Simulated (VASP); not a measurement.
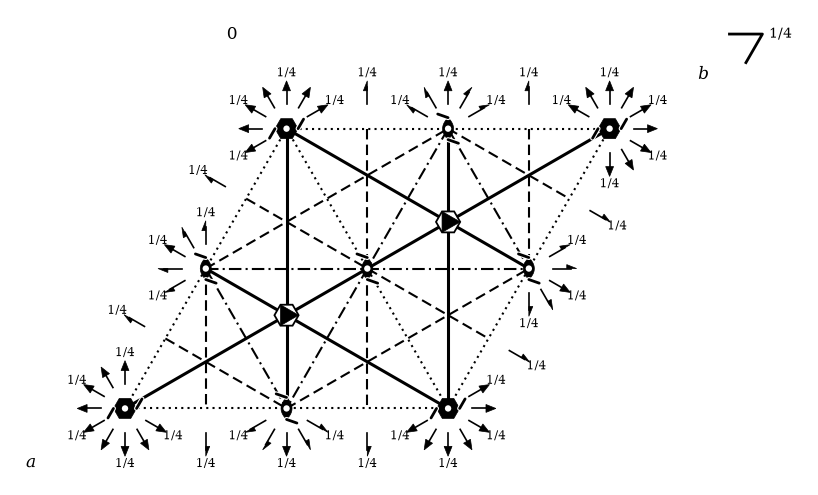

Symmetry elements of a space group, projected down c, computed from the operations of a computed or model structure of composition TePt.

Symbols follow the International Tables: origin at the upper left, the third axis towards the viewer; heavy, dashed, dotted, dash-dotted and dash-dot-dot lines are mirror, in-plane glide, out-of-plane glide, diagonal (n; with arrows d) and double (e) glide planes seen edge on; arrows at the rim are 2 (full head) and 2₁ (half head) axes in the plane; the corner sign is a plane parallel to the page; fractions are heights. Handed screw axes carry their printed symbol instead of tails.

Which space group is it?

Answer. P6_3/mmc (No. 194); primitive hexagonal, point group 6/mmm, 24 general positions a cell.

List the elements shown.

Answer. −6 axes along c at (1/3, 2/3), (2/3, 1/3); 6₃ axes along c at (0, 0); 2₁ axes along c at (0, 1/2), (1/2, 0), (1/2, 1/2); inversion centres at (0, 0), (0, 1/2), (1/2, 0), (1/2, 1/2); mirror planes holding c and [1 2 0] or [2 1 0] or [−1 1 0]; in-plane glide planes holding c and [1 2 0] or [2 1 0] or [−1 1 0]; c glide planes normal to a*, at x = 0; n glide planes normal to a*, at x = 1/2; c glide planes normal to b*, at y = 0; n glide planes normal to b*, at y = 1/2; c glide planes holding c and [1 1 0]; diagonal glide planes holding c and [1 1 0]; a mirror plane normal to c at height 1/4; 2 axes along [1 1 0] at height 0; 2 axes along [1 2 0] at height 1/4; 2 axes along [2 1 0] at height 1/4; 2 axes along [−1 1 0] at height 1/4; 2 axes along a at height 0; 2 axes along b at height 0; 2₁ axes along [1 1 0] at height 0; 2₁ axes along [1 2 0] at height 1/4; 2₁ axes along [2 1 0] at height 1/4; 2₁ axes along [−1 1 0] at height 1/4; 2₁ axes along a at height 0; 2₁ axes along b at height 0. Heights repeat every half period; positions are (a, b) fractions, modulo 1.

The PBEsol single point behind this (4 atoms in its input) took 42 s on one MPI rank of Intel Xeon Platinum 8488C (Sapphire Rapids). Launch command: `mpirun -np 1 vasp_std > vasp.out`. The host was shared, so the time is rough.
